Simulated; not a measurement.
System: WS₂, space group P-3m1 (No. 164).

Structure:
```xyz
6
Lattice="3.1459 0.0000 0.0000 -1.5729 2.7244 0.0000 0.0000 0.0000 23.5675" Properties=species:S:1:pos:R:3 pbc="T T T"
W     0.0000    1.8163   14.9553
W     1.5729    0.9081    8.6121
S     0.0000    1.8163    7.0454
S     1.5729    0.9081   13.3875
S     0.0000    1.8163   10.1800
S     1.5729    0.9081   16.5220
```

Computed with an electronic-structure code: all atoms of one element of a crystal moved along a line, all else fixed, by plane-wave density functional theory with PAW datasets, free energies less that of the undisturbed cell; scalar-relativistic. Level: PBEsol, no spin polarisation.

wave cutoff 420 eV; k mesh 12×12×2; occupations Gaussian; smearing width 0.05 eV; k shift (0, 0, 0) (mesh steps); start relaxed; moved element S; direction (0, 0, 1) (Cartesian unit vector).

The points at displacement −0.075, −0.025, 0.05 and 0.1 follow from computed ones by symmetry.

What does the calculation give for the energy change and force along the direction (sum over moved atoms) against displacement? The displacement takes the values −0.1000, −0.0750, −0.0500, −0.0250, 0.0000, 0.0125, 0.0250, 0.0375, 0.0500, 0.0625, 0.0750, 0.0875, 0.1000 Å.

The energy rises on both sides of the starting structure, which is therefore the lowest of these points. The energy change is 0.3322 eV/cell at displacement −0.1000 Å and 0.3322 eV/cell at 0.1000 Å; the lowest computed point is at displacement 0.0000 Å (0.0000 eV/cell), in a single well. The force along the direction (sum over moved atoms) falls from 6.6 eV/Å at displacement −0.1000 Å to −6.6 eV/Å at 0.1000 Å, and changes sign near 0.000 Å. The harmonic force constant k (E = k x²/2 near the start) is 66.7 eV/Å².

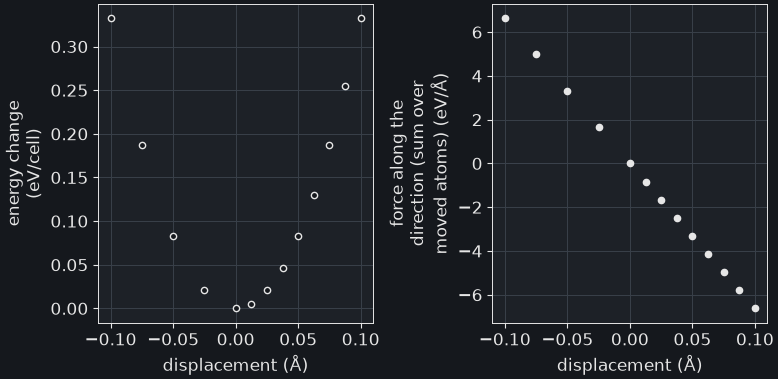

Run times: 9 of the runs behind this (PBEsol single point; inputs of 6 atoms) took 13 to 20 s of wall time each (median 16 s), on one thread of Intel Xeon Platinum 8488C (Sapphire Rapids). Launch command: `dft run input.yaml --threads 1 --pin off --max-ram 2560MiB --backend cpu --events-out ev --progress --plain --runs-dir out`. The hosts were shared, so the times are rough. The program was a development build.
